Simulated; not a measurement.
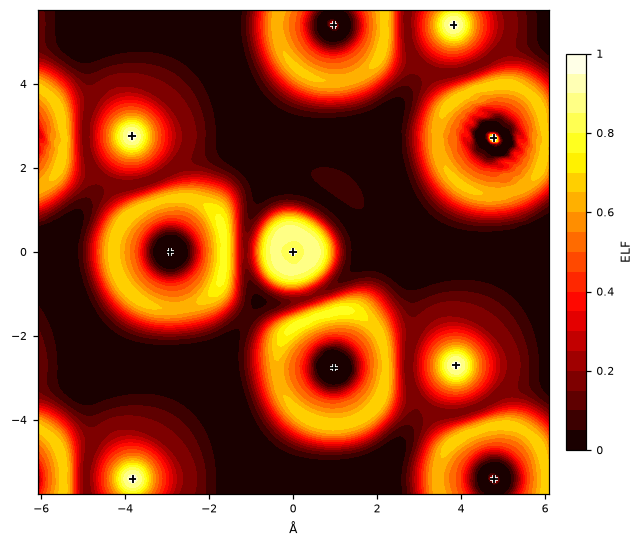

The ELF on a plane through atoms (crosses mark nuclei in the plane).

All numbers below come from DFT PBE, scalar-relativistic, plane waves, PAW.

Candidates:
A. LuCd₁₅Te₁₆ (cell charge +1, with a compensating background) (cell with a defect), a = 11.47 Å, b = 11.47 Å, c = 11.47 Å, α = 109.47°, β = 109.47°, γ = 109.47°. 
B. TiGa₁₅O₂₄ (cell with a defect), a = 7.64 Å, b = 7.76 Å, c = 8.52 Å, α = 72.52°, β = 75.43°, γ = 67.19°. Spin-polarised.
C. Cd₁₅InTe₁₆ (cell charge +1, with a compensating background) (cell with a defect), a = 11.47 Å, b = 11.47 Å, c = 11.47 Å, α = 109.47°, β = 109.47°, γ = 109.47°. 

Which candidate gave the map?

Answer. Candidate A: LuCd₁₅Te₁₆ on the (010) plane of the calculation cell, which holds Lu, Cd and Te. Cd–Te (2.85 Å): the ELF is about 0.50 at the midpoint and 0.15 at its lowest between the atoms. Lu–Te (2.92 Å): the ELF peaks at about 0.75 in the valence shell of Te, 1.3 Å from its nucleus, and is about 0.60 at the midpoint.

Time and hardware: 3 timed runs behind this (PBE relaxation; inputs of 32 to 40 atoms) took 1.7 to 3.1 min of wall time each, on 8 threads of Arm Neoverse V1. The hosts were shared with other jobs. The program was a development build.
